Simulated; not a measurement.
**Al16H2Se: single-point calculation**

Al16H2Se (slab, 19 atoms in the cell), computed with DFT PBE, scalar-relativistic, plane waves, PAW, no spin polarisation.

The structure derives from an entry of the Crystallography Open Database. It belongs to a series of runs on one base structure; here: the whole at its places in the relaxed adsorbed structure.

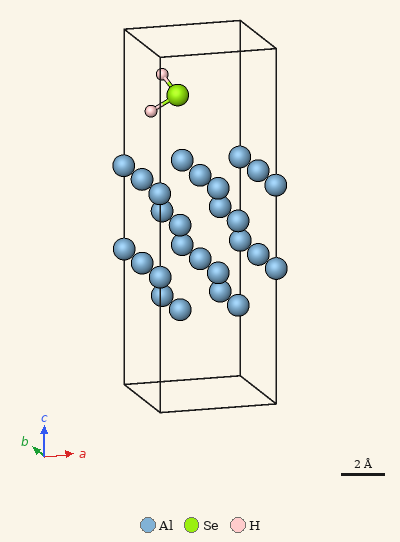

*The input geometry (ball-and-stick view of the cell of the calculation, with the vacuum cut short, seen slightly off an axis).*

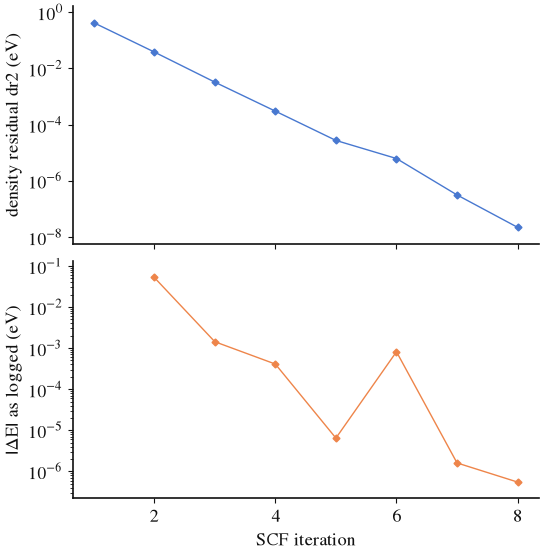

*Convergence of the self-consistent field: density residual dr2 and size of the energy change against the SCF iteration.*

The residual falls at every step.

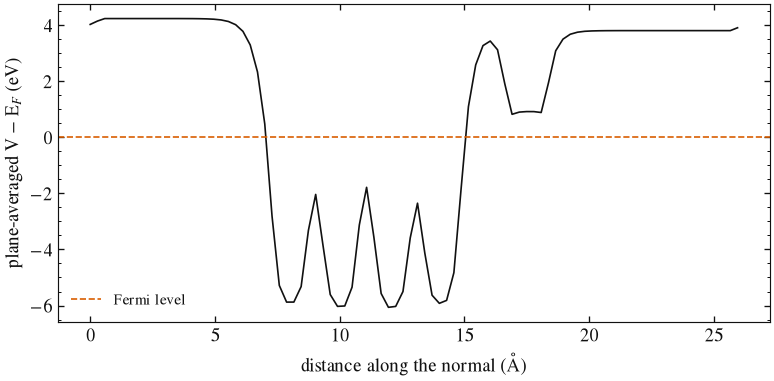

*Plane average of the electrostatic potential energy of an electron across the cell, from the Fermi level.*

The vacuum level lies 3.81 eV above the Fermi level on the upper side and 4.24 eV on the lower.

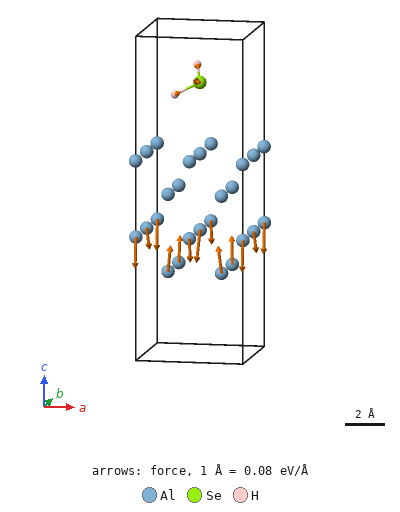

*Forces on the atoms as orange arrows (ball-and-stick view of the cell of the calculation, with the vacuum cut short, seen slightly off an axis); the smallest are left out.*

The largest act on Al5 (0.14 eV/Å); Al8 (0.14 eV/Å); Al2, Al3, Al4 (0.12 eV/Å); Al1 (0.12 eV/Å), among others. Atoms are counted from 1 in the order of the input and aren't labelled in the picture. The geometry is not a stationary point of this energy.

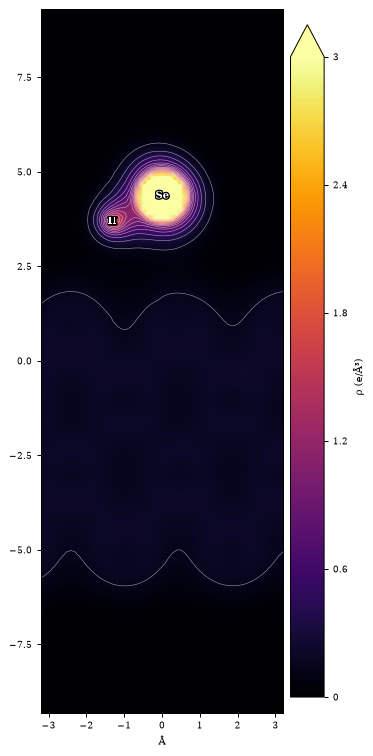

*Valence pseudo-density on the (010) plane of the calculation cell, a cut from vacuum to vacuum.*

The section cuts through Se and H sites. Se–H (1.49 Å): ρ at the midpoint is about 1.5 e/Å³, with its minimum of 1.1 e/Å³ about 0.9 Å from Se. The density dies away to nearly zero in the vacuum. The plotted fields are those of the smooth pseudo-waves, so they aren't physical inside the PAW spheres.

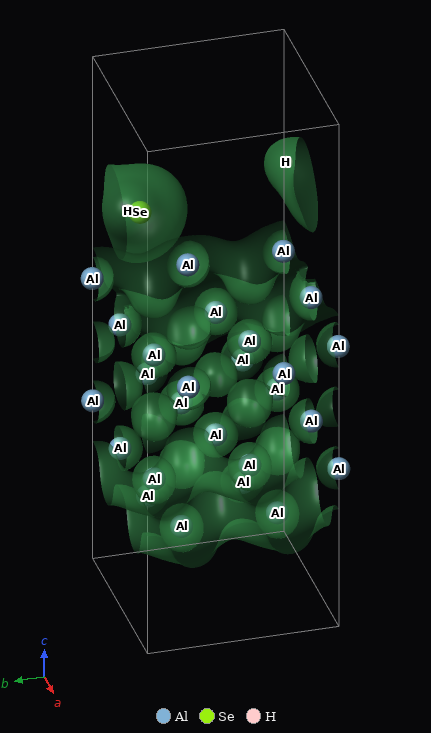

*Isosurface of the valence pseudo-density at 0.15 e/Å³ (green), seen at an oblique angle. Sticks mark near contacts.*

At this value the density is joined into sheets; it holds about 80 % of the electrons treated as valence. On the grid the lowest density along these lines, outside the cores, is 1.1 e/Å³ (Se–H, 1.49 Å), 0.21 e/Å³ (Al–Al, 2.81 Å), 0.2 e/Å³ (Al–Al, 2.85 Å) and 0.19 e/Å³ (Al–Al, 2.89 Å).

These pictures come from the run below.

The input:
```yaml
crystal:
  lattice:
    - [5.714302768, 0.0, 0.0]
    - [0.0, 5.714302768, 0.0]
    - [0.0, 0.0, 26.2451333555]
  atoms:
    - { symbol: Al, position: [0.25, 0.25, 0.3048184169] }
    - { symbol: Al, position: [0.25, 0.75, 0.3048184169] }
    - { symbol: Al, position: [0.75, 0.25, 0.3048184169] }
    - { symbol: Al, position: [0.75, 0.75, 0.3048184169] }
    - { symbol: Al, position: [0.5, 0.5, 0.3817969215] }
    - { symbol: Al, position: [0.5, 0.0, 0.3817969215] }
    - { symbol: Al, position: [0.0, 0.5, 0.3817969215] }
    - { symbol: Al, position: [0.0, 0.0, 0.3817969215] }
    - { symbol: Al, position: [0.7493168154, 0.7511001945, 0.4607846992] }
    - { symbol: Al, position: [0.7490257184, 0.2511725542, 0.4606525608] }
    - { symbol: Al, position: [0.2493677119, 0.7510951821, 0.4610147453] }
    - { symbol: Al, position: [0.2496744367, 0.2514369369, 0.4608571467] }
    - { symbol: Al, position: [-0.0033860868, 0.0018495468, 0.5356388105] }
    - { symbol: Al, position: [-0.0001995131, 0.5029061212, 0.5362882584] }
    - { symbol: Al, position: [0.500368107, 0.0017250878, 0.5377764374] }
    - { symbol: Al, position: [0.4987503187, 0.4989941944, 0.535936132] }
    - { symbol: Se, position: [0.4220597745, -0.1261218716, 0.6658267045] }
    - { symbol: H, position: [0.3549078248, 0.0890085375, 0.694053626] }
    - { symbol: H, position: [0.1901544982, -0.1316124793, 0.6401522787] }
basis:
  ecutwfc: 420
kpoints:
  mp_grid: { grid: [3, 3, 1] }
hamiltonian:
  xc: pbe
scf:
  occupations: { method: gaussian, width: 0.1 }
output:
  forces: true
  eigenvalues: true
  write_density: true
  volumetric_format: npy
efield:
  axis: 3
  dipole_correction: true
  ramp_width: 0.04
```

Command:
```bash
dft run input.yaml --threads 2 --pin off --max-ram 5120MiB --backend cpu --events-out ev --progress --plain --runs-dir out
```

Log:
```
Engine: dft, aarch64-unknown-linux-gnu
Pseudopotentials: kind: paw
Pseudopotential: Al, paw, valence charge 3, recommended cutoff 420 eV (normal), Al.paw
Pseudopotential: Se, paw, valence charge 16, recommended cutoff 420 eV (normal), Se.paw
Pseudopotential: H, paw, valence charge 1, recommended cutoff 420 eV (normal), H.paw
Functional definition: PBE
  parameter kappa = 0.804
  parameter beta = 0.06672455060314922
  exchange = pbe_x(kappa = kappa, mu = beta*pi^2/3)
  correlation = pbe_c(beta = beta)
Crystal: 19 atoms, lattice volume = 856.989 Å³
Basis set: ecut = 420 eV, 16835 PW (Γ), exchange–correlation on 80×80×360 points (8 copies of the dense FFT grid, shifted against one another)
Bands: 52, of which v1, the nominal top of the filled ones, is band 33 counted from 1 (32 counted from 0)
Symmetry: 1 space group operations
Space group: P1 (ITA 1), of the structure as read, at distance tolerance 9.5e-5 Å
k-points: 5 of 9 (time reversal used)
Non-local potential: Al, projectors of the file, l = 0: 2, l = 1: 2, l = 2: 1
Non-local potential: Se, projectors of the file, l = 0: 2, l = 1: 2, l = 2: 3, l = 3: 1
Non-local potential: H, projectors of the file, l = 0: 2, l = 1: 1
PAW form: soft (Blöchl's): semilocal exchange-correlation on the pseudo side does not see the compensation charge
PAW one-centre angular grid: Al, 110 points (default); XC on 64 Gauss nodes
PAW one-centre angular grid: Se, 590 points (default); XC on 64 Gauss nodes
PAW one-centre angular grid: H, 110 points (default); XC on 64 Gauss nodes
Initial density: superposition of atomic densities (neutral atoms: chi_scale 0, normalization atom), corrected by the library's trained network
Initial wavefunctions: pseudopotential atomic-orbital guess
Functional: x = pbe(κ = 0.804, μ = 0.2195149727645171), c = pbe(β = 0.06672455060314922)
SCF iter   1: F=—  HF=-14097.273995 eV  |F-HF|=—  |Δ(HF+E_count)|=         —  Δρ=2.00e-3  dr2=4.20e-1  ethr=1.77e-3  p=-0.037 e·Å  D=-7.77e-3 V/Å  ΔV_dip=0.20 eV  dr2_dipole=9.59e-2  V_vac-E_F(+/−)=4.34/4.14 eV  ⟨swp⟩=11.4  Hψ=1606  notcnv=0  defer=1
efield: sawtooth ramp at fractional position 0.9794 (placed from the atoms, in the widest stretch of the axis that holds none; the zero of the levels goes with the place), width 0.0400; the density the first Hamiltonian is built on has a dipole p = -0.037 e·Å; the dipole correction subtracts the counter field D = -7.77e-3 V/Å, which shifts the + side's vacuum level by +0.20 eV against the − side's; the planar-averaged density in the ramp window peaks in size at 2.6e-5 e/Å³
preconditioner: auto → LDOS  [metal: Δε(μ)=0.018 eV  Ē_g=6.369 eV  σ=0.100 eV  W_gap=0.10  n_scr=86 (ndim 8)  ℏωp=9.3 eV  f_vac=0.517  D(μ)=8.64/eV (n_scr^D=38)  β→1.0]
SCF iter   2: F=—  HF=-14097.221607 eV  |F-HF|=—  |Δ(HF+E_count)|=   5.24e-2  Δρ=8.92e-4  dr2=3.81e-2  ethr=6.36e-4  p=0.061 e·Å  D=1.29e-2 V/Å  ΔV_dip=-0.34 eV  dr2_dipole=1.84e-3  V_vac-E_F(+/−)=3.92/4.25 eV  ⟨swp⟩=2.0  Hψ=324  notcnv=0  defer=39
SCF iter   3: F=—  HF=-14097.220176 eV  |F-HF|=—  |Δ(HF+E_count)|=   1.43e-3  Δρ=3.22e-4  dr2=3.23e-3  ethr=5.77e-5  p=0.073 e·Å  D=1.55e-2 V/Å  ΔV_dip=-0.41 eV  dr2_dipole=1.11e-4  V_vac-E_F(+/−)=3.84/4.25 eV  ⟨swp⟩=2.2  Hψ=332  notcnv=0  defer=39
SCF iter   4: F=—  HF=-14097.219767 eV  |F-HF|=—  |Δ(HF+E_count)|=   4.09e-4  Δρ=8.73e-5  dr2=3.00e-4  ethr=4.89e-6  p=0.077 e·Å  D=1.63e-2 V/Å  ΔV_dip=-0.43 eV  dr2_dipole=3.16e-5  V_vac-E_F(+/−)=3.81/4.24 eV  ⟨swp⟩=2.0  Hψ=349  notcnv=0  defer=39
SCF iter   5: F=—  HF=-14097.219760 eV  |F-HF|=—  |Δ(HF+E_count)|=   6.47e-6  Δρ=2.84e-5  dr2=2.73e-5  ethr=4.55e-7  p=0.077 e·Å  D=1.63e-2 V/Å  ΔV_dip=-0.43 eV  dr2_dipole=1.80e-6  V_vac-E_F(+/−)=3.81/4.24 eV  ⟨swp⟩=2.0  Hψ=352  notcnv=0  defer=39
SCF iter   6: F=—  HF=-14097.220576 eV  |F-HF|=—  |Δ(HF+E_count)|=   8.16e-4  Δρ=1.64e-5  dr2=6.21e-6  ethr=4.14e-8  p=0.078 e·Å  D=1.64e-2 V/Å  ΔV_dip=-0.43 eV  dr2_dipole=7.60e-7  V_vac-E_F(+/−)=3.81/4.24 eV  ⟨swp⟩=2.0  Hψ=398  notcnv=0  defer=38
SCF iter   7: F=—  HF=-14097.220575 eV  |F-HF|=—  |Δ(HF+E_count)|=   1.61e-6  Δρ=3.78e-6  dr2=3.15e-7  ethr=9.41e-9  p=0.078 e·Å  D=1.64e-2 V/Å  ΔV_dip=-0.43 eV  dr2_dipole=4.57e-8  V_vac-E_F(+/−)=3.81/4.24 eV  ⟨swp⟩=2.0  Hψ=349  notcnv=0  defer=38
SCF iter   8: F=-14097.220576 eV  HF=-14097.220575 eV  |F-HF|=1.46e-7  |Δ(HF+E_count)|=   5.51e-7  Δρ=1.46e-6  dr2=2.22e-8  ethr=1.52e-10  p=0.078 e·Å  D=1.64e-2 V/Å  ΔV_dip=-0.43 eV  dr2_dipole=1.32e-10  V_vac-E_F(+/−)=3.81/4.24 eV  ⟨swp⟩=33.6  Hψ=1890  notcnv=0
SCF 1 converged in 8 iterations: F = -14097.220576 eV  dr2 = 2.22e-8
  greatest PAW one-centre occupation: 1.000 electrons in one spin orbital (limit 2), on the Se atom at site 16 (counted from 0), in its partial waves of l = 2
SCF converged after 8 iterations
Free energy (F): -14097.220576 eV
Harris-Foulkes:  -14097.220575 eV  (|F-HF|=1.46e-7)
Internal energy: -14097.173022 eV  (E = F + TS)
E sigma→0 (E₀):  -14097.196799 eV
Entropy (-TS):   -0.047553 eV (-2.503 meV/atom)
Fermi energy:    0.154935 eV
Dipole field:    D = 0.016386 V/Å  (p = 0.077605 e·Å, saw-weighted, corrected)
Work function:   Φ+ = 3.8063 eV   Φ− = 4.2364 eV
Levels:          The Fermi level and band energies are counted from a zero that moves with the ramp; work functions are not
--- Per-component energies (eV) ---
  E_band       = -729.220347
  E_kinetic    = 487.049888
  E_local      = -19056.631530  (includes V_loc(G=0)·N_el)
  E_nonlocal   = -424.054388
  E_hartree    = 9336.047023
  E_xc         = -745.096582
  E_vxc        = -567.304282  (∫ρ·V_xc dr)
  E_paw        = -9389.234431  (= ΣΔE_a)
  E_vpaw       = 159.294352  (= ΣTr[D̂ρ^β])
  E_aug_tail   = -0.003126  (compensation charges beyond the density's cutoff)
  E_efield     = 0.000636  (sawtooth field / dipole correction)
  E_vefield    = 0.332033  (∫n·V_field dr)
  E_ewald      = 5694.749488
  E_smearing   = -0.047553  (= −TS)
  E_closure    = 0.000000  (closes the sum)
  Σ components = -14097.220576   (vs F -14097.220576, Δ=0.00e0)
--- Forces (eV/Å), atoms counted from 1 ---
  atom   1  Al     0.01305601    -0.01202172     0.11453920
  atom   2  Al     0.00490805     0.00208035     0.11766063
  atom   3  Al    -0.01224218    -0.01461259     0.11984418
  atom   4  Al    -0.00386483     0.00519773     0.12302518
  atom   5  Al    -0.01636603     0.00148605    -0.14257621
  atom   6  Al     0.00098147     0.01264350    -0.10397210
  atom   7  Al     0.00998675     0.01131329    -0.09438276
  atom   8  Al    -0.00173852    -0.00817776    -0.13528512
  atom   9  Al     0.00233202    -0.00208427    -0.00001218
  atom  10  Al     0.00229244     0.00210777     0.00063035
  atom  11  Al    -0.00191289    -0.00267414    -0.00181272
  atom  12  Al    -0.00198952     0.00250171    -0.00089437
  atom  13  Al     0.00242253     0.00067628     0.00165630
  atom  14  Al    -0.00153435    -0.00128417    -0.00057114
  atom  15  Al    -0.00013786     0.00028687     0.00127346
  atom  16  Al     0.00186200     0.00089082    -0.00017722
  atom  17  Se    -0.03529783     0.02713587     0.00330808
  atom  18  H      0.01107355    -0.02482133    -0.01448574
  atom  19  H      0.02616636    -0.00058708     0.01224640
  max |Σ_I F_I| component: 5.72e-5 eV/Å
--- Band table (eV; the first three rows and the last of 5) ---
  k-point 0: bands = ["-48.5775", "-48.5584", "-48.3869", "-48.3230", "-48.2935", "-14.4145", "-10.4574", "-9.1491", "-7.0012", "-6.3967", "-6.0219", "-6.0170", "-6.0022", "-5.9985", "-5.0312", "-4.7420", "-4.7395", "-4.7217", "-4.6977", "-4.1801", "-2.7538", "-2.6118", "-2.6083", "-2.5796", "-2.2979", "-2.2843", "-2.2738", "-1.6114", "-1.0935", "-1.0914", "-0.9605", "-0.9279", "0.0723", "0.1293", "0.1496", "0.2077", "0.4016", "0.4351", "0.9752", "0.9804", "1.4729", "2.1718", "2.3606", "2.4362", "2.4434", "2.4601", "2.5060", "2.6810", "3.1063", "3.5909", "3.6527", "3.9072"]
  k-point 1: bands = ["-48.5775", "-48.5584", "-48.3869", "-48.3230", "-48.2935", "-14.4106", "-9.9563", "-8.6526", "-8.4636", "-7.1766", "-6.5970", "-6.3134", "-5.5358", "-5.5210", "-5.0608", "-4.9802", "-4.2550", "-4.2425", "-4.1064", "-4.0936", "-3.7147", "-2.8500", "-2.8403", "-2.6513", "-2.5512", "-2.1588", "-2.1299", "-1.9853", "-1.4014", "-1.2377", "-0.7394", "-0.7231", "0.0409", "0.5704", "0.6098", "0.7305", "1.4733", "1.7061", "1.7424", "1.8767", "2.0179", "2.1089", "2.5733", "2.7488", "2.9006", "3.0237", "3.0339", "3.0984", "3.2446", "3.5365", "3.6436", "4.1968"]
  k-point 2: bands = ["-48.5775", "-48.5584", "-48.3869", "-48.3230", "-48.2935", "-14.4101", "-9.9563", "-8.6527", "-8.4637", "-7.1764", "-6.5935", "-6.3121", "-5.5348", "-5.5192", "-5.1449", "-4.9347", "-4.2538", "-4.2482", "-4.1083", "-4.0921", "-3.7033", "-2.8475", "-2.8426", "-2.6508", "-2.5255", "-2.1584", "-2.1319", "-1.9722", "-1.4023", "-1.2386", "-0.7394", "-0.7194", "0.0416", "0.5860", "0.6223", "0.7260", "1.4717", "1.7209", "1.7405", "1.9401", "2.0017", "2.0969", "2.6173", "2.7474", "2.8412", "2.9905", "3.0368", "3.0419", "3.2503", "3.5397", "3.7285", "4.1689"]
  k-point 4: bands = ["-48.5775", "-48.5584", "-48.3869", "-48.3230", "-48.2935", "-14.4063", "-9.4570", "-8.1579", "-7.9745", "-7.9650", "-6.7138", "-6.6840", "-6.5070", "-6.4361", "-5.9544", "-5.2420", "-5.0858", "-4.5358", "-4.4924", "-3.2531", "-3.0765", "-2.4207", "-2.2043", "-2.1931", "-1.7439", "-1.5891", "-1.3628", "-0.9665", "-0.9446", "-0.8290", "-0.3768", "-0.1718", "0.1095", "0.4451", "0.5510", "1.1540", "1.1689", "1.2784", "1.4082", "1.8666", "1.9050", "2.2931", "2.5933", "2.9839", "3.1106", "3.3636", "3.4792", "3.5419", "3.6763", "3.9327", "3.9708", "4.0470"]
```

Key numbers:

| quantity | value |
| --- | --- |
| outcome | converged |
| electrons treated | 66 |
| free energy | −14097.2206 eV |
| work function, top face | 3.81 eV |
| work function, bottom face | 4.24 eV |
| Fermi energy | 0.155 eV |
| gap on the k-point mesh | none (metallic) |
| work function (upper face) | 3.81 eV |
| largest force (length of the vector) | 0.144 eV/Å |
| hardware | 2 threads of Arm Neoverse V1, 24 GiB of memory available, shared host |
| wall time | 13 s (CPU time 26 s) |
| peak memory | 0.91 GiB |
